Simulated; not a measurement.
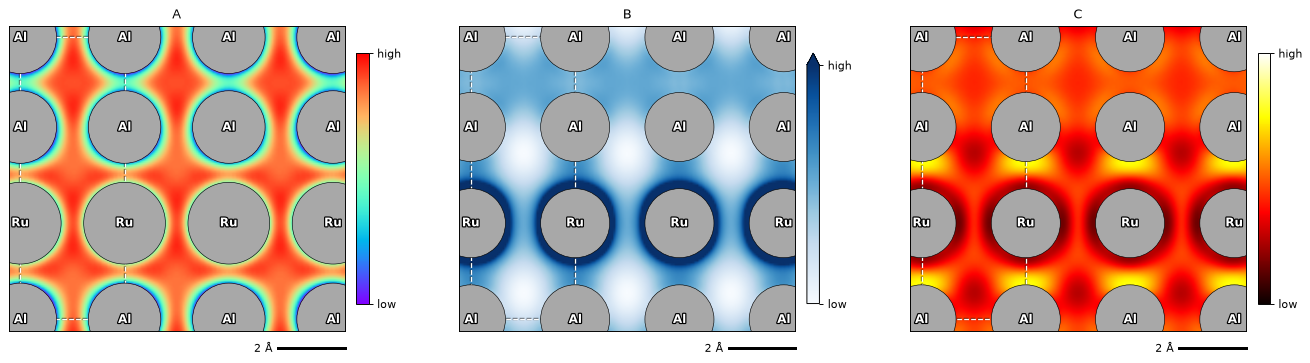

Al$_{2}$Ru: 3 fields on the (010) plane of the conventional cell, with unlabelled colour scales. Grey discs cover the atomic cores.

Space group I4/mmm; a cell that goes back to a database of computed crystals (as listed there, or changed since), not necessarily the ambient phase; computed without spin polarisation.

All numbers below come from DFT r2SCAN, scalar-relativistic, plane waves, PAW.

```
Al Ru
1.0
     3.12182    0.00000    0.00000
     0.00000    3.12182    0.00000
     0.00000    0.00000    8.44498
Al Ru
4 2
Cartesian
  0.0000 0.0000 5.5660
  1.5609 1.5609 1.3435
  0.0000 0.0000 2.8790
  1.5609 1.5609 7.1015
  0.0000 0.0000 0.0000
  1.5609 1.5609 4.2225
```

Question: Match the panels to the quantities (electron localisation function, electrostatic potential energy of an electron and valence pseudo-density).

Answer: Panel A: electrostatic potential energy of an electron (low next to the atoms, rising into the space between them). Panel B: valence pseudo-density. Panel C: electron localisation function. From the grid: Al–Al (2.69 Å): the density is about 0.24 e/Å³ at the midpoint; the ELF is about 0.50 at the midpoint. Al–Ru (2.88 Å): ρ at the midpoint is about 0.3 e/Å³; the ELF is about 0.50 at the midpoint.

Time and hardware: a run of the r2SCAN single point behind this (3 atoms in its input) took 83 s on one thread of Intel Xeon 6975P-C (Granite Rapids), with a peak memory of 1.2 GiB. Launch command: `dft run input.yaml --threads 1 --pin off --max-ram 2560MiB --backend cpu --events-out ev --progress --plain --runs-dir out`. The host was shared, and the program was a development build.
